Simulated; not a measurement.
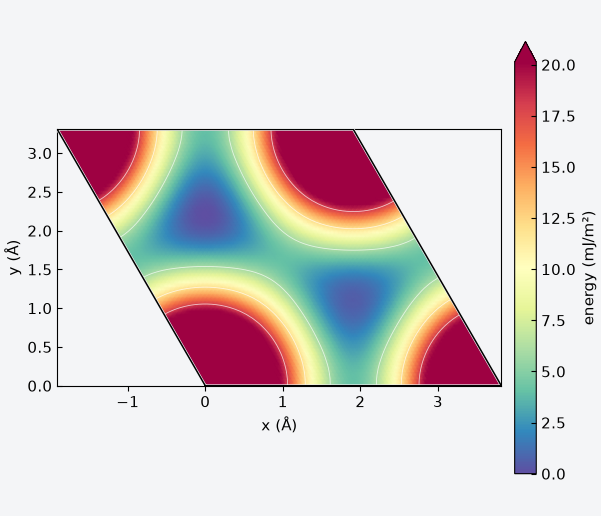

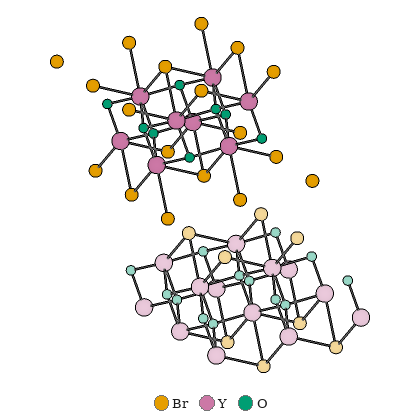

Energy landscape of a bilayer of two YBrO sheets (12 atoms in the cell). The upper layer of a bilayer is slid over the lower one; relaxed at each slide: nothing; the origin of the map has Br7 above Br6; the distance between the facing planes is held at 3.63 Å. Places are given modulo a cell vector. The map is drawn in real space over the plane of the slide. The scan uses a 6 × 6 grid; 10 points were computed and 26 follow by symmetry. Energies are in mJ/m², from the lowest grid point. At a held distance the lowest stacking need not be the one that binds best once the distance relaxes. Level of theory: DFT PBE+D3(BJ), scalar-relativistic, plane waves, PAW. Settings: cutoff 420 eV, k-mesh 9×9×1, gaussian smearing 0.05 eV, no spin polarisation.

Drawn: a smooth colour map with a few white contour lines, the outline of one cell of the plane, one colour for all values above the top of the scale. Between grid points the surface is interpolated. The second picture is the structure at the lowest point; the lower layer is drawn fainter.

> Describe this landscape.

The lowest grid point is at (2/6, 4/6) of the cell vectors. A higher local minimum lies near (4/6, 2/6) of the cell vectors (0.5 mJ/m² above the lowest at that grid point). The highest grid point, (0/6, 0/6) of the cell vectors, lies 38.9 mJ/m² above the lowest. On the interpolated surface the easiest way out of the lowest well to the well at (4/6, 2/6) of the cell vectors passes a barrier of about 4 mJ/m². Facing atoms of the upper layer at the lowest point: Br above O of a deeper plane, the Y behind them above Y; at the highest: Br above Br, the Y behind them above O.

The values on the grid:

```
second ↓, first →   0/6   1/6   2/6  3/6   4/6   5/6
              5/6  29.9  16.6   4.0  4.0  16.6  29.9
              4/6  12.4   4.0   0.0  4.0  12.4  16.8
              3/6   4.0   4.0   4.0  4.0   4.4   4.4
              2/6  12.4  16.6  12.4  4.4   0.5   4.4
              1/6  29.9  29.9  16.8  4.4   4.4  16.8
              0/6  38.9  29.9  12.4  4.0  12.4  29.9
```

The input of one point:

```yaml
crystal:
  lattice:
    - [3.8180197407, 0.0, 0.0]
    - [-1.9090098704, 3.3065020876, 0.0]
    - [0.0, 0.0, 30.9134405086]
  atoms:
    - { symbol: Br, position: [0.6666666667, 0.3333333333, 0.1455677507] }
    - { symbol: "Y", position: [0.0, 0.0, 0.2080560864] }
    - { symbol: O, position: [0.3333333333, 0.6666666667, 0.2264074344] }
    - { symbol: O, position: [0.0, 0.0, 0.2816796629] }
    - { symbol: "Y", position: [0.3333333333, 0.6666666667, 0.3000310109] }
    - { symbol: Br, position: [0.6666666667, 0.3333333333, 0.3625193466] }
    - { symbol: Br, position: [1.0, 1.0, 0.4799439988] }
    - { symbol: "Y", position: [0.3333333333, 0.6666666667, 0.5424323345] }
    - { symbol: O, position: [0.6666666667, 1.3333333333, 0.5607836825] }
    - { symbol: O, position: [0.3333333333, 0.6666666667, 0.616055911] }
    - { symbol: "Y", position: [0.6666666667, 1.3333333333, 0.634407259] }
    - { symbol: Br, position: [1.0, 1.0, 0.6968955947] }
basis:
  ecutwfc: 420
kpoints:
  mp_grid: { grid: [9, 9, 1] }
hamiltonian:
  xc: pbe
  dispersion: d3bj
scf:
  occupations: { method: gaussian, width: 0.05 }
output:
  forces: true
  eigenvalues: true
efield:
  axis: 3
  dipole_correction: true
  ramp_width: 0.04
```

Time for the 10 points that were run: 11 min on 1 thread of Intel(R) Xeon(R) Platinum 8488C (Sapphire Rapids), on a shared host.
